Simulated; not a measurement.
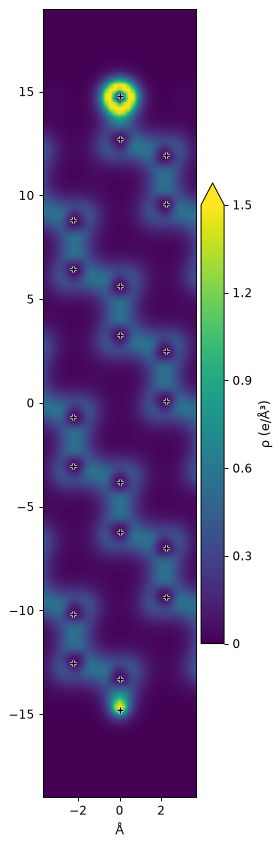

The valence electron density on a plane through atoms (crosses mark nuclei in the plane).

All numbers below come from DFT PBE, scalar-relativistic, plane waves, PAW.

Candidates:
A. SiNi2, a = 5.01 Å, b = 3.73 Å, c = 7.08 Å, α = 90.00°, β = 90.00°, γ = 90.00°. Space group Pnma; computed without spin polarisation.
B. Si18HCl (slab), a = 3.87 Å, b = 3.87 Å, c = 44.60 Å, α = 90.00°, β = 90.00°, γ = 120.00°. 

Question: Which system is this?

Answer: Candidate B: Si18HCl on the (110) plane of the calculation cell, a cut from vacuum to vacuum, which holds Si, H and Cl. Si–H (1.50 Å): the density is about 0.71 e/Å³ at the midpoint. Si–Cl (2.08 Å): the density is about 0.87 e/Å³ at the midpoint.

Timing: of two timed runs behind this (inputs of 12 to 20 atoms), the shorter needed 53 s of wall time and the longer 1.9 min, on 4 to 8 threads of AMD EPYC 7R43 (Zen 3). The hosts were shared with other jobs. The program was a development build.
